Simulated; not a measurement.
A series of calculations on LiMg

**1. Relaxation**

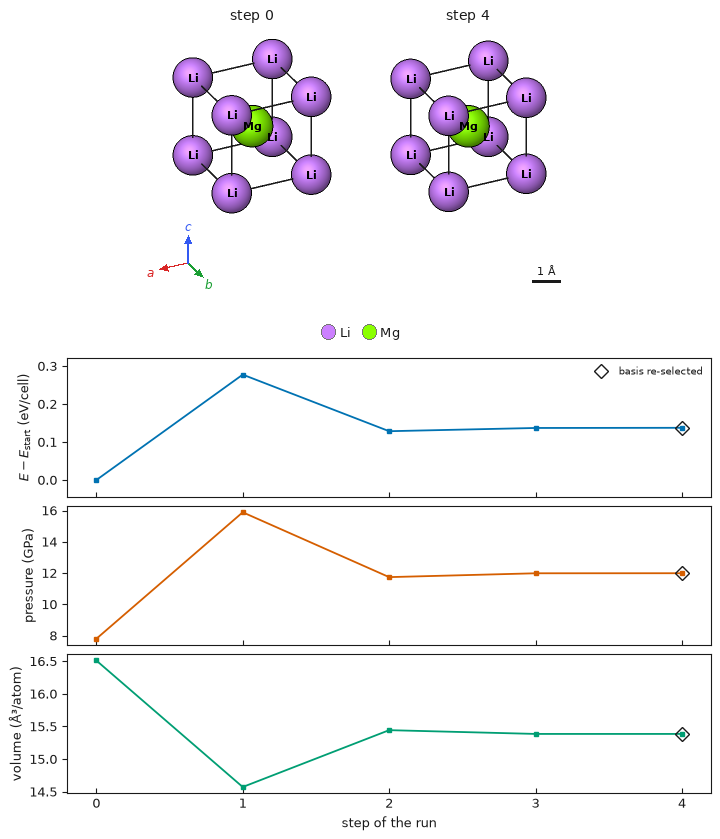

First and last geometry of a relaxation of solid LiMg (set up in Pm-3m), with the history of the run. The picture is a spheres-only view of the cell of the calculation, seen from a free direction.

Case: relaxed at 12 GPa.

Method: DFT r2SCAN, scalar-relativistic, plane waves, PAW. Set-up: plane-wave cutoff 500 eV; k-point mesh 14 × 14 × 14; occupations gaussian; smearing width 0.1 eV; target pressure 12 GPa; no spin polarisation; cell and atoms relaxed; force threshold 0.008 eV/Å; at most 50 steps.

### What do the curves and the structures tell?

It converged. Over 3 accepted moves (4 points after the start) the energy rises by 0.138 eV per cell of the calculation. With the target pressure of 12 GPa, the enthalpy E + pV changes by −31.0 meV per cell of the calculation. All forces vanish by symmetry, so only the cell relaxes. The pressure goes from 7.80 to 11.99 GPa. The SCF was repeated once at an unchanged geometry on a basis and grid sized afresh for the cell, which shifted the energy by 0.4 meV per cell of the calculation at most. The atoms keep their places relative to the cell (all moves are under 0.005 Å). The drawn cell changes as follows: a = b 3.209 → 3.134 Å (−2.3 %), c 3.208 → 3.133 Å (−2.3 %); the volume changes by −6.8 %. Near-neighbour distances that change, for instance: Li–Mg 2.778 → 2.714 Å. The space group stays Pm-3m (No. 221). The run took of the order of 40 core-seconds on a shared host.

**2. Relaxation**

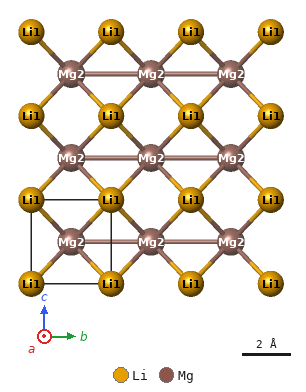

Starting structure of solid LiMg (set up in P4/mmm). Style: ball-and-stick. Shown: the cell of the calculation, repeated 1 × 3 × 3 with one cell outlined, along the a axis.

These are results of an electronic-structure code, DFT r2SCAN, scalar-relativistic, plane waves, PAW, not measurements.

Input
```yaml
crystal:
  lattice:
    - [3.378185, 0.0, 0.0]
    - [0.0, 3.378185, 0.0]
    - [0.0, 0.0, 3.55261]
  atoms:
    - { symbol: Li, position: [0.0, 0.0, 0.0] }
    - { symbol: Mg, position: [0.5, 0.5, 0.5] }
basis:
  ecutwfc: 500
kpoints:
  mp_grid: { grid: [12, 12, 12] }
hamiltonian:
  xc: r2scan
scf:
  occupations: { method: gaussian, width: 0.1 }
output:
  forces: true
  stress: true
  eigenvalues: true
relax:
  adjacent_minimum: "off"
  f_tol: 0.005
  max_steps: 80
  cell: { stress_tol: 0.05 }
```

Where does the relaxation end?

The atoms keep their places relative to the cell (all moves are under 0.005 Å). The drawn cell changes as follows: a = b 3.378 → 3.432 Å (+1.6 %), c 3.553 → 3.430 Å (−3.5 %); the volume changes by −0.4 %. Among the contacts that change: Mg2–Mg2 3.378 → 3.432 Å, Li1–Mg2 2.977 → 2.972 Å. The space group (tolerance 0.01 Å) goes from P4/mmm (No. 123) to Pm-3m (No. 221). Over 4 accepted moves (5 points after the start) the energy falls by 1.3 meV per atom. All forces vanish by symmetry, so only the cell relaxes. The pressure goes from −0.08 to 0.00 GPa. At 1 point the geometry stayed and the basis and grid were re-selected for the new cell (energy shift of less than 0.05 meV per atom at most each time). The run took of the order of 50 core-seconds on a shared host.

The end point in the same view:

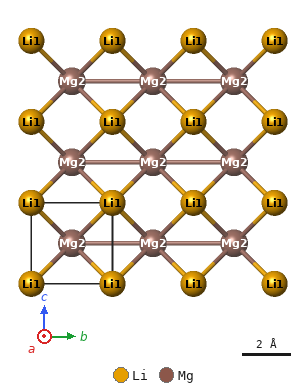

**3. Series**

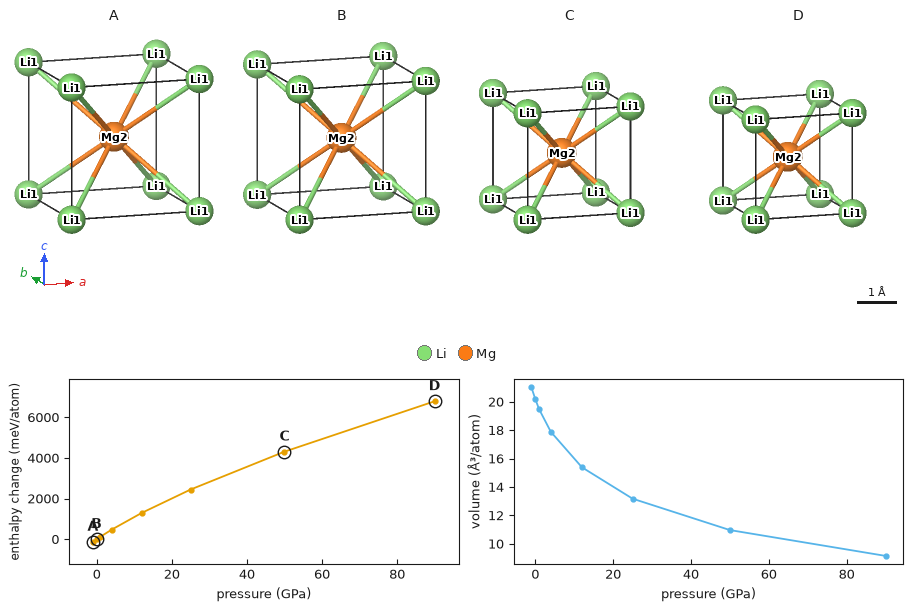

Members of a series of calculations on a crystal of LiMg (set up in P4/mmm), marked on the first curve. The picture is a ball-and-stick view of the cell of the calculation, seen slightly off an axis.

These are results of an electronic-structure code, DFT r2SCAN, scalar-relativistic, plane waves, PAW, not measurements. (plane-wave cutoff 500 eV; occupations gaussian; smearing width 0.1 eV; no spin polarisation) The k-mesh is chosen for each cell (12×12×12, 14×14×14, 16×16×16).

**How does the crystal respond to pressure?**

The structure is relaxed at several pressures. A (pressure −1.0 GPa): enthalpy change −129 meV/atom, volume 21.03 Å³ per atom. B (pressure 0.0 GPa): enthalpy change 0.0 meV/atom, volume 20.20 Å³ per atom. C (pressure 50.0 GPa): enthalpy change 4310 meV/atom, volume 10.97 Å³ per atom. D (pressure 90.0 GPa): enthalpy change 6792 meV/atom, volume 9.15 Å³ per atom. The rest compares A with D. The drawn cell changes as follows: a = b 3.478 → 2.635 Å (−24.2 %), c 3.477 → 2.635 Å (−24.2 %); the volume changes by −56.5 %. Among the bonded contacts that change: Li–Mg 3.012 → 2.282 Å.
